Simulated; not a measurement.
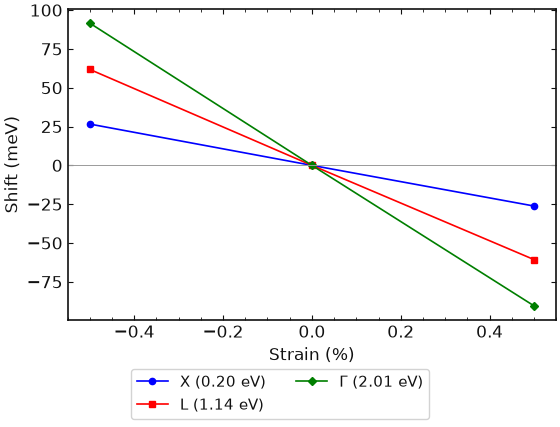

Shifts of the lowest conduction level at the points named, against the centre of the valence top at Γ (unstrained energies in the legend).

System: antifluorite-type Mg2Sn, space group Fm-3m, 3 atoms in the primitive cell, in a cell relaxed beforehand; cubic a = 6.762 Å. Here all lengths are changed by ±0.5 %, and the atoms are carried along without relaxing. Level of theory: r2SCAN, built-in PAW set, no spin polarisation, no spin-orbit coupling, 8×8×8 k mesh, 500 eV cutoff, fixed occupations.

**How fast does each conduction level move?**

For each 1 % of strain: −53 meV at X, −123 meV at L and −182 meV at Γ. Over dlnV = 3 % that gives deformation potentials of −1.8 eV at X, −4.1 eV at L and −6.1 eV at Γ, against the valence top.

Spin-orbit coupling is left out, which matters for Sn. The PAW data sets were made with another functional. LDA, GGA and most meta-GGA functionals understate gaps.

Timing: 3 timed runs behind this (inputs of 3 atoms) took 6.3 to 6.5 s of wall time each, on one thread of Intel Xeon Platinum 8375C (Ice Lake). The hosts were shared, so the times are rough. The program was a development build.
